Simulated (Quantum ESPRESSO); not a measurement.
**Energy of Sr₃SnO along an even scaling of the cell**

System: Sr₃SnO (Pm-3m, 5 atoms in the cell).
Method: Kohn-Sham DFT of a periodic cell, PBE, SSSP 1.3 efficiency PBE, no spin polarisation (Quantum ESPRESSO 7.5).

The 7 runs differ only in the geometry, by an even scaling of the cell at fixed fractional positions. The structure derives from an entry of the Crystallography Open Database.

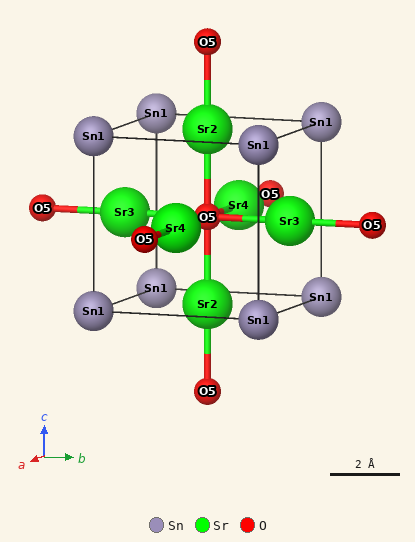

Figure 1. The structure of run 4 (ball-and-stick view of the cell of the calculation, seen slightly off an axis; bonded neighbours outside the cell are drawn too; atoms are numbered from 1 in the order of the input).

### Input of run 4
```
&CONTROL
  calculation = 'scf'
  prefix = 'pwscf'
  outdir = './tmp'
  pseudo_dir = './pseudo'
  tprnfor = .true.
  tstress = .true.
  disk_io = 'nowf'
/
&SYSTEM
  ibrav = 0
  nat = 5
  ntyp = 3
  ecutwfc = 60
  ecutrho = 480
  nbnd = 34
  occupations = 'smearing'
  smearing = 'fd'
  degauss = 0.00367493
/
&ELECTRONS
  conv_thr = 1d-09
  electron_maxstep = 120
  mixing_beta = 0.5
/
ATOMIC_SPECIES
Sn   118.7100 Sn_pbe_v1.uspp.F.UPF
Sr    87.6200 Sr_pbe_v1.uspp.F.UPF
O     15.9990 O.pbe-n-kjpaw_psl.0.1.UPF
CELL_PARAMETERS angstrom
   5.1200000000    0.0000000000    0.0000000000
   0.0000000000    5.1200000000    0.0000000000
   0.0000000000    0.0000000000    5.1200000000
ATOMIC_POSITIONS crystal
Sn     0.0000000000    0.0000000000    0.0000000000
Sr     0.5000000000    0.5000000000    0.0000000000
Sr     0.5000000000    0.0000000000    0.5000000000
Sr     0.0000000000    0.5000000000    0.5000000000
O      0.5000000000    0.5000000000    0.5000000000
K_POINTS automatic
5 5 5 0 0 0
```

Command:
```bash
OMP_NUM_THREADS=1 pw.x -in pw.in > pw.out
```

Run 5 differs from it as follows:
```diff
-   5.1200000000    0.0000000000    0.0000000000
-   0.0000000000    5.1200000000    0.0000000000
-   0.0000000000    0.0000000000    5.1200000000
+   5.1539082729    0.0000000000    0.0000000000
+   0.0000000000    5.1539082729    0.0000000000
+   0.0000000000    0.0000000000    5.1539082729
```

### Results, with one run withheld

| run | volume per atom (Å³) | free energy per atom, from the lowest run given (meV) | pressure (GPa) |
| --- | --- | --- | --- |
| 1 | 25.233 | 34.84 | 4.93 |
| 2 | 25.770 | 20.36 | 3.62 |
| 3 | 26.307 | 10.02 | 2.45 |
| 4 | 26.844 | 3.43 | 1.39 |
| 5 | 27.380 | ? | ? |
| 6 | 27.917 | 0.00 | −0.42 |
| 7 | 28.454 | 2.55 | −1.19 |

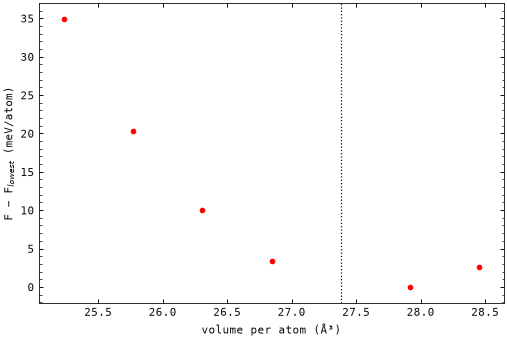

Figure 2. Free energy per atom of the runs given; the dotted line marks run 5.

Fit the runs given and predict run 5.

A cubic polynomial in V^(−2/3) (the Birch–Murnaghan form), fitted to the 6 runs given, misses them by under 0.01 meV per atom. With x = V^(−2/3) − 0.11190 Å⁻², it reads F = 4.6904 + 3784.4 x + 7.2485e+05 x² + 9.3266e+05 x³ (meV per atom). At run 5 it gives 0.20 meV per atom, and the run itself gives 0.20. The slope of the fit gives a pressure −dF/dV of 0.50 GPa there, and the run prints 0.44 GPa. The two needn't agree exactly: the fit is approximate, and the printed stress is taken on a finite basis. The fit has its minimum at 27.683 Å³ per atom, where V d²F/dV² gives 44.1 GPa: the bulk modulus at this level, since symmetry fixes the shape and the positions.

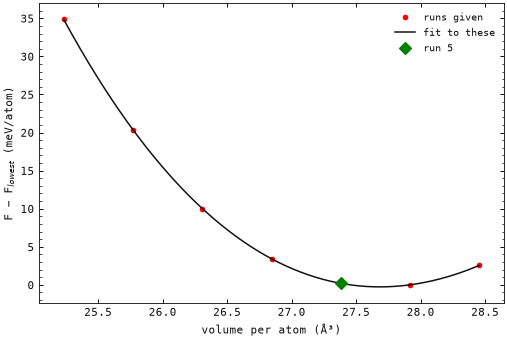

Figure 3. The fit and the withheld run.

### Some lines of the output (run 5)
```
[...]
     total energy              =    -415.74745181 Ry
     total energy              =    -415.75369610 Ry
     total energy              =    -415.75428375 Ry
     total energy              =    -415.75440875 Ry
     total energy              =    -415.75441372 Ry
     total energy              =    -415.75441796 Ry
     total energy              =    -415.75441837 Ry
     total energy              =    -415.75441850 Ry
     total energy              =    -415.75441851 Ry
     the Fermi energy is     9.3497 ev
!    total energy              =    -415.75441851 Ry
     The total energy is F=E-TS. E is the sum of the following terms:
     Computing stress (Cartesian axis) and pressure
          total   stress  (Ry/bohr**3)                   (kbar)     P=        4.42
```

Notes on the run: negative rho.

Timing: 7 timed runs behind this (PBE single point; inputs of 5 atoms) needed 73 s to 1.9 min of wall time each (median 89 s), on one thread of Arm Neoverse V1. The hosts were shared with other jobs.
